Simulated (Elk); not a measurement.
Start from this file.

```xyz
3
Lattice="3.8714 0.0000 0.0000 -1.9357 3.3527 0.0000 0.0000 0.0000 6.4834" Properties=species:S:1:pos:R:3 pbc="T T T"
Mn    0.0000    0.0000    0.0000
Br    0.0000    2.2352    1.5050
Br    1.9357    1.1176    4.9784
```

What would you see if this were drawn?

The material is MnBr2. The structure has P-3m1 (No. 164) symmetry and a primitive hexagonal lattice. Type of structure: cadmium iodide (CdI₂, 1T) type. Content of the cell: 1 Mn, 2 Br (Z = 1). Around each Mn lie six Br in an octahedral arrangement at 2.69 Å. The Br atoms are each bonded to three Mn in a trigonal pyramidal arrangement at 2.69 Å. The bonds build MnBr2 layers parallel to (001).

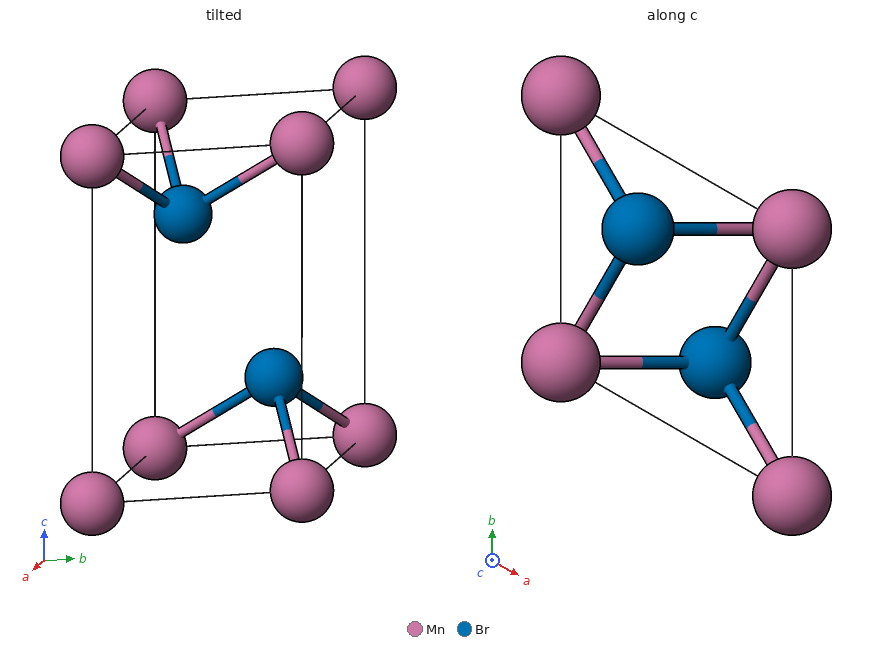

We look at a ball-and-stick model of the crystal slightly off an axis and along the c axis. The frame is the conventional unit cell; atoms at its boundary are shown with their periodic copies.

Its origin is a structure listed in the Materials Project. Earlier steps of the study may have refined or changed the cell and positions. It was set up as input for a calculation with Elk.

Run time: the Elk run behind this (3 atoms in its input) lasted 11 min of wall time on one thread (processor not recorded).
